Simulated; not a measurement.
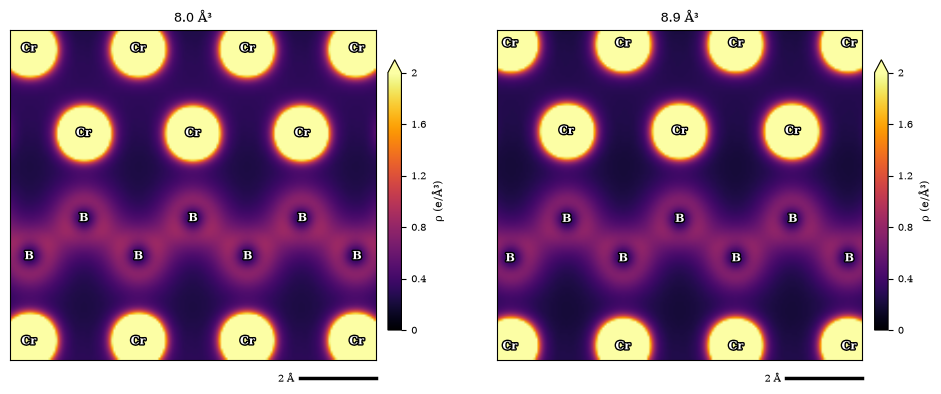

CrB. The valence pseudo-density of cells scaled evenly to different volumes (given per atom above each panel), on the (110) plane of each (indices in the axes of the cell below), at one length scale and on one colour scale.

The program warned that a starting moment wasn't kept; spin-polarised, but the moments vanished.

All numbers below come from Kohn-Sham DFT of a periodic cell, PBE, built-in PAW.

Core electrons are frozen (PAW), and the valence fields are smoothed inside the atomic spheres.

The largest cell:

```cif
data_structure
_symmetry_space_group_name_H-M 'P 1'
_symmetry_Int_Tables_number 1
_cell_length_a 4.2554
_cell_length_b 4.2554
_cell_length_c 2.9706
_cell_angle_alpha 90.000
_cell_angle_beta 90.000
_cell_angle_gamma 138.604
_cell_volume 35.57
loop_
_atom_site_label
_atom_site_type_symbol
_atom_site_fract_x
_atom_site_fract_y
_atom_site_fract_z
_atom_site_occupancy
Cr1 Cr 0.14450 0.85550 0.25000 1
Cr2 Cr 0.85550 0.14450 0.75000 1
B1 B 0.43500 0.56500 0.25000 1
B2 B 0.56500 0.43500 0.75000 1
```

| volume (Å³/atom) | B–B contact in the plane (Å) | ρ at its midpoint (e/Å³) | pressure (GPa) | 
| --- | --- | --- | --- |
| 8.04 | 1.750 | 0.787 | 12.9 | 
| 8.21 | 1.763 | ? | ? | 
| 8.89 | 1.810 | 0.709 | −16.7 | 

### Estimate the missing row, and compare with the calculation.

Over the known rows ln ρ falls by 1.74 per Å of B–B distance (the line through the two), which gives 0.769 e/Å³ at 1.763 Å; the calculation gives 0.770 e/Å³. For the pressure, a straight line in volume between the neighbouring rows gives 7.0 GPa; the calculation gives 5.7, lower because pressure rises ever faster on compression.

Run times: 3 timed runs behind this (PBE single point; inputs of 4 atoms) took 8.9 to 11 s of wall time each, on 2 threads of AMD EPYC 7B13 (Zen 3). Launch command: `dft run input.yaml --threads 2 --pin off --max-ram 5120MiB --backend cpu --events-out ev --progress --plain --runs-dir out`. The hosts were shared with other jobs. The program was a development build.
